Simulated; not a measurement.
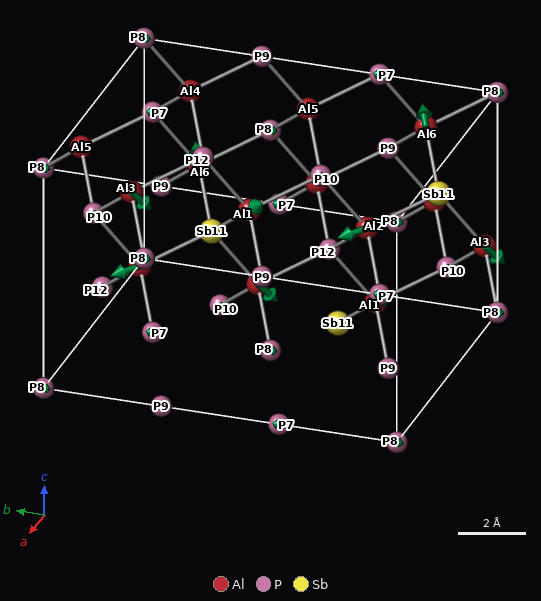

This is a relaxation of solid Al$_{6}$SbP$_{5}$ (set up in Cm). The starting structure is drawn; green arrows show the displacements (the part carried along by the change of the cell is left out), 5 times their true length.

Style: ball-and-stick. Shown: the conventional cell (2 times the calculation's cell), from a free direction. Lengths and directions refer to the drawn axes.

Case: 5 of 6 Sb sites taken by P, cell and atoms relaxed.

Level of theory: DFT PBE, scalar-relativistic, plane waves, PAW.

The input:
```yaml
crystal:
  lattice:
    - [-5.6276864026, -2.8138432013, -2.8138432013]
    - [-2.8138432013, -5.6276864026, 2.8138432013]
    - [-5.6276864026, 2.8138432013, 2.8138432013]
  atoms:
    - { symbol: Al, position: [0.5416666667, 0.6666666667, 0.375] }
    - { symbol: Al, position: [0.2083333333, 0.3333333333, 0.375] }
    - { symbol: Al, position: [0.875, 0.0, 0.375] }
    - { symbol: Al, position: [0.7083333333, 0.3333333333, 0.875] }
    - { symbol: Al, position: [0.375, 0.0, 0.875] }
    - { symbol: Al, position: [0.0416666667, 0.6666666667, 0.875] }
    - { symbol: P, position: [0.3333333333, 0.3333333333, 0.0] }
    - { symbol: P, position: [1.0, 0.0, 0.0] }
    - { symbol: P, position: [0.6666666667, 0.6666666667, 0.0] }
    - { symbol: P, position: [0.5, 1.0, 0.5] }
    - { symbol: Sb, position: [0.1666666667, 0.6666666667, 0.5] }
    - { symbol: P, position: [0.8333333333, 0.3333333333, 0.5] }
basis:
  ecutwfc: 420
kpoints:
  mp_grid: { grid: [6, 6, 4] }
hamiltonian:
  xc: pbe
scf:
  occupations: { method: gaussian, width: 0.02 }
output:
  forces: true
  stress: true
  eigenvalues: true
relax:
  adjacent_minimum: "off"
  f_tol: 0.015
  max_steps: 60
  cell: { stress_tol: 0.15 }
```

Launched with:
```bash
dft run input.yaml --threads 2 --pin off --max-ram 5120MiB --backend cpu --events-out ev --progress --plain --runs-dir out
```

Which element moves most?

Answer. Aluminium: up to 0.20 Å, against 0.05 Å for phosphorus.

Describe the change and its energy.

Answer. After 3 accepted moves (4 points after the start) the energy has fallen by 69.8 meV per atom. Largest force component: 1.5 eV/Å at the start, 0.0078 eV/Å at the end. The pressure goes from 0.82 to 0.03 GPa. At 1 point the geometry stayed and the basis and grid were re-selected for the new cell (energy shift of less than 0.05 meV per atom at most each time). The largest moves relative to the cell, 0.20 Å, are those of Al2 and Al3. Al2 goes along [1 2 −1]. Largest moves by element: Al 0.20 Å, P 0.05 Å, Sb 0.01 Å. The volume changes by −0.4 %, with a 6.892 → 6.880 Å (−0.2 %), b 11.938 → 11.924 Å (−0.1 %), c 6.892 → 6.881 Å (−0.2 %), β 109.5° → 109.4°. Among the contacts that change: Al2–Sb11 2.437 → 2.623 Å, Al1–Sb11 2.437 → 2.608 Å, Al1–P10 2.437 → 2.374 Å, Al2–P12 2.437 → 2.380 Å. Bond angles that change, for instance: Al1–P9–Al6 109.5° → 101.6°, P7–Al6–P8 109.5° → 114.6°, Sb11–Al2–P12 109.5° → 104.4°. The space group stays Cm (No. 8). The run took 120 s on 2 threads of Arm Neoverse V2, on a shared host, peak memory 0.74 GiB.
